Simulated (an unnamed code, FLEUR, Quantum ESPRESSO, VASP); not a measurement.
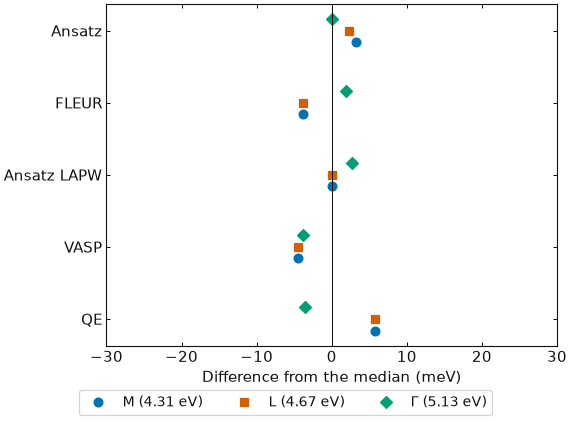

Lowest conduction level at each named k point, counted from the valence-band top at Γ, for C, space group P6_3/mmc (No. 194), 8 atoms in the cell; a = 2.522 Å, c = 8.237 Å (hexagonal axes). Five runs by four programs used PBEsol (no spin polarisation, no spin-orbit coupling) on the same cell and 12×12×4 k mesh. The plot shows each result less the median of the plane-wave and all-electron runs, which the legend gives. The cell is at −4 GPa in the unnamed code.

**How well do the programs agree?**

The plane-wave and all-electron programs (unnamed code, unnamed-code LAPW, VASP, FLEUR and Quantum ESPRESSO) agree within 11 meV at these points.

| program | kind | valence electrons | M (eV) | L (eV) | Γ (eV) |
| --- | --- | --- | --- | --- | --- |
| Quantum ESPRESSO | plane waves | 32 | 4.319 | 4.680 | 5.125 |
| VASP | plane waves | 32 | 4.309 | 4.670 | 5.125 |
| unnamed-code LAPW | all-electron | – | 4.313 | 4.674 | 5.131 |
| FLEUR | all-electron | – | 4.310 | 4.671 | 5.131 |
| unnamed code | plane waves | 32 | 4.317 | 4.677 | 5.129 |

Settings. GBRV 1.5 PBEsol, 612 eV cutoff, Fermi-Dirac smearing of 0.05 eV (Quantum ESPRESSO 7.5). VASP PAW PBE potentials, release 64 (C), 520 eV cutoff, Fermi-Dirac smearing of 0.05 eV (VASP 6.6.1). all-electron LAPW, Fermi-Dirac smearing of 0.05 eV (unnamed code). all-electron, Fermi-Dirac smearing of 0.05 eV (FLEUR MaX-R8.1 (later development tree)). Unnamed-code PAW, 420 eV cutoff, Fermi-Dirac smearing of 0.05 eV (unnamed code).

LDA, GGA and most meta-GGA functionals understate gaps. This is a hexagonal form of diamond, not graphite. The unnamed code and VASP: the PAW data sets were made with another functional.

Wall time of the runs with 8 atoms in the input: PBEsol band structure in the unnamed code (2 runs), 7 to 8.4 s each on 2 to 4 threads. They ran on various Arm Neoverse and Intel Xeon processors. The hosts were shared, so the times are rough. The unnamed code was a development build.
